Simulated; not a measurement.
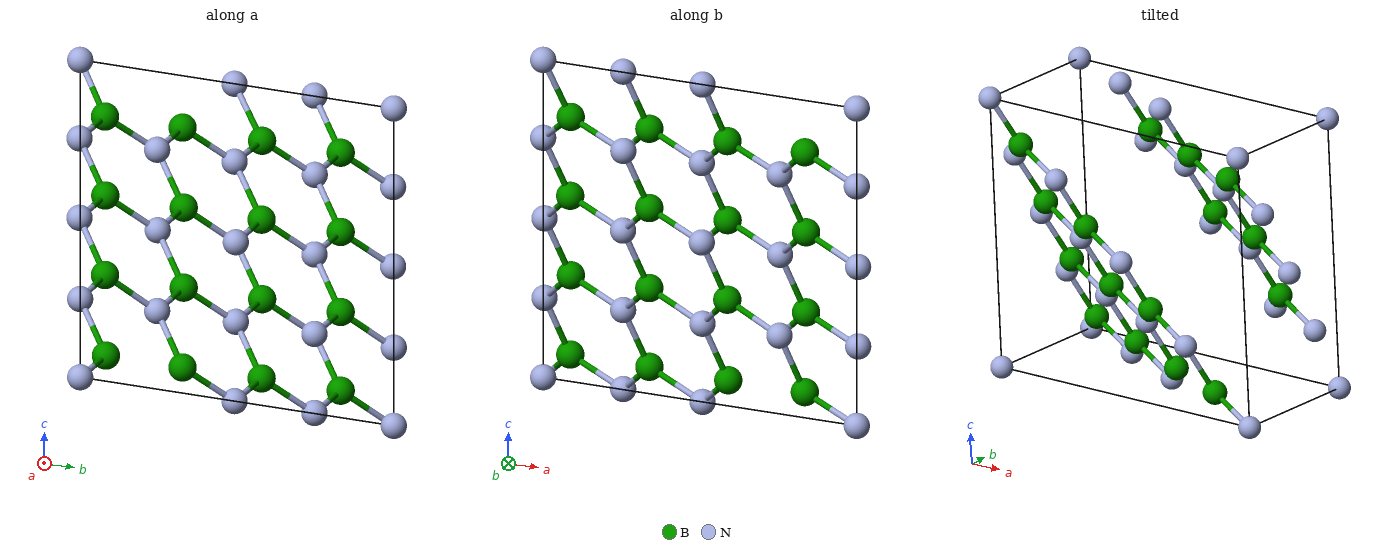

An orthographic ball-and-stick view of the structure, along the a axis, along the b axis and slightly off an axis. The simulation cell is outlined; an atom on or near a face, edge or corner is repeated at each equivalent position.

Pairs joined by sticks: B–N up to 1.80 Å (cut-off distances).

The composition is B$_{16}$N$_{15}$.

> What is N bonded to?

Three B in a trigonal planar arrangement.

> How far does the bonding extend?

The bonds build B16N15 layers parallel to (111).

Its origin is a structure listed in the Materials Project, repeated into a supercell with a point defect put in. The atoms were relaxed in a fixed cell with DFT PBE+D3(BJ), scalar-relativistic, plane waves, PAW.

Run time: the PBE+D3(BJ) relaxation behind this (31 atoms in its input) needed 16 s on 4 threads of AMD EPYC 7R43 (Zen 3), with a peak memory of 0.83 GiB. The host was shared, so the time is rough. The program was a development build.
